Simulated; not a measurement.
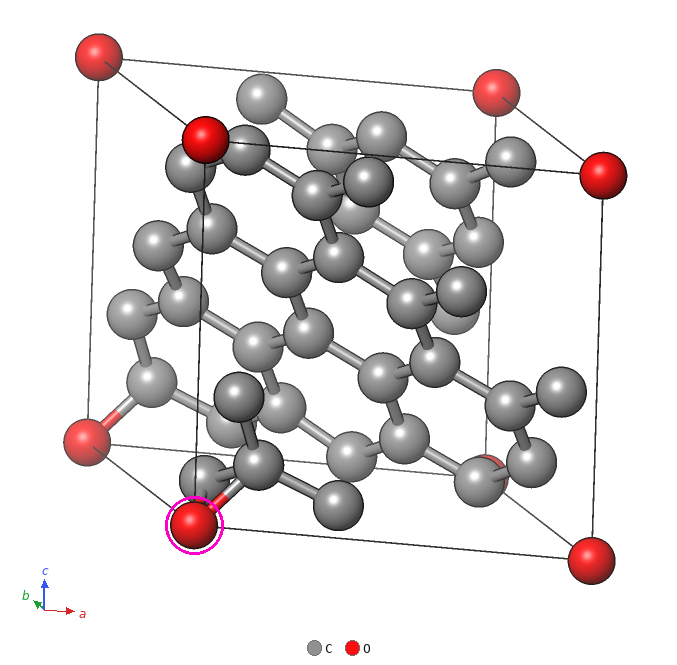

The image is a ball-and-stick drawing of a crystal, viewed slightly off an axis. One simulation cell is outlined, and atoms on its boundary appear in each equivalent place.

Cell parameters: a = 6.61 Å, b = 6.62 Å, c = 6.62 Å, α = 96.28°, β = 96.34°, γ = 96.34°.

The composition is C₃₂O.

Question: How do the bonded atoms link up through the crystal?

Answer: The contacts within bonding distance build C32O layers parallel to (111).

Question: Name the atom inside the ring and give its neighbours.

Answer: It is the only oxygen atom in the cell, bonded to two C in a bent arrangement at about 1.4 Å.

Starting structure: a structure listed in the Materials Project, repeated into a supercell with a point defect put in. Later steps of the study changed the cell or its atoms. The atoms were relaxed in a fixed cell with DFT PBE+D3(BJ), scalar-relativistic, plane waves, PAW.

Timing: a run of the PBE+D3(BJ) relaxation behind this (33 atoms in its input) took 2.2 min (wall time) on 4 threads of AMD EPYC (Zen 3), with a peak memory of 0.83 GiB. The host was shared, so the time is rough. The program was a development build.
